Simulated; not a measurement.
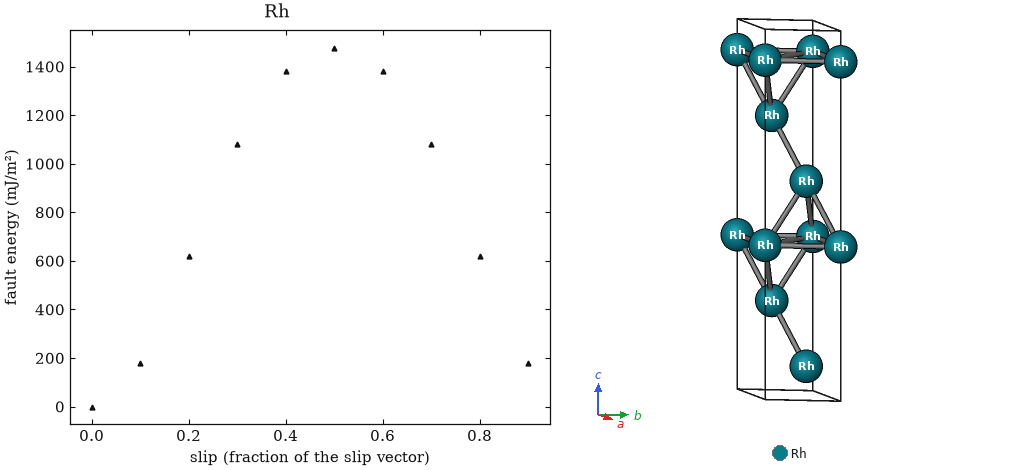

The figure shows the fault energy against slip for Rh, space group Fm-3m (No. 225). The cell is drawn beside the plot.

Structure:
```yaml
crystal:
  lattice:
    - [1.90155, -1.90155, 0.00000]
    - [1.90155, 0.00000, -1.90155]
    - [7.60620, 7.60620, 7.60620]
  atoms:
    - { symbol: Rh, position: [0.66667, 0.66667, 0.08332] }
    - { symbol: Rh, position: [0.00000, 0.00000, 0.91665] }
    - { symbol: Rh, position: [0.33333, 0.33333, 0.24998] }
    - { symbol: Rh, position: [0.66667, 0.66667, 0.58332] }
    - { symbol: Rh, position: [0.00000, 0.00000, 0.41665] }
    - { symbol: Rh, position: [0.33333, 0.33333, 0.74998] }
```

Computed with an electronic-structure code: rigid slide of a crystal across a plane by tilting cell vector c, one fault a cell, unrelaxed, by plane-wave density functional theory with PAW datasets, free energies less that of the undisturbed cell; scalar-relativistic. Level: PBEsol, no spin polarisation.

| setting | value |
| --- | --- |
| wave cutoff | 420 eV |
| k mesh | 20×20×4 |
| occupations | Gaussian |
| smearing width | 0.15 eV |
| k shift | (0, 0, 0) (mesh steps) |
| start | as given |
| height of the cut | 0 (fraction of cell vector c) |
| slip vector | (1, 0) (multiples of cell vectors a and b) |

The points at slip 0.6, 0.7, 0.8 and 0.9 follow from computed ones by symmetry.

From this curve and the settings, what does the calculation give for the shear traction at the same points?

The shear traction goes from 0.00 GPa at slip 0.0 to −12.80 GPa at 0.9, not monotonically, with a high of 18.24 GPa at 0.2 and a low of −18.24 GPa at 0.8.

```json
{"slip (fraction of the slip vector)": "0.0", "shear traction (GPa)": "0.00"}
{"slip (fraction of the slip vector)": "0.1", "shear traction (GPa)": "12.80"}
{"slip (fraction of the slip vector)": "0.2", "shear traction (GPa)": "18.24"}
{"slip (fraction of the slip vector)": "0.3", "shear traction (GPa)": "14.86"}
{"slip (fraction of the slip vector)": "0.4", "shear traction (GPa)": "7.24"}
{"slip (fraction of the slip vector)": "0.5", "shear traction (GPa)": "0.00"}
{"slip (fraction of the slip vector)": "0.6", "shear traction (GPa)": "-7.24"}
{"slip (fraction of the slip vector)": "0.7", "shear traction (GPa)": "-14.86"}
{"slip (fraction of the slip vector)": "0.8", "shear traction (GPa)": "-18.24"}
{"slip (fraction of the slip vector)": "0.9", "shear traction (GPa)": "-12.80"}
```

Limits of the calculation: reference crystal is not relaxed.

Timing: 6 of the runs behind this (PBEsol single point; inputs of 6 atoms) took 24 to 93 s of wall time each (median 86 s), on 2 threads of Arm Neoverse V2 or Intel Xeon Platinum 8175M (Skylake/Cascade Lake). Launch command: `dft run input.yaml --threads 2 --pin off --max-ram 5120MiB --backend cpu --events-out ev --progress --plain --runs-dir out`. The hosts were shared, and the program was a development build.
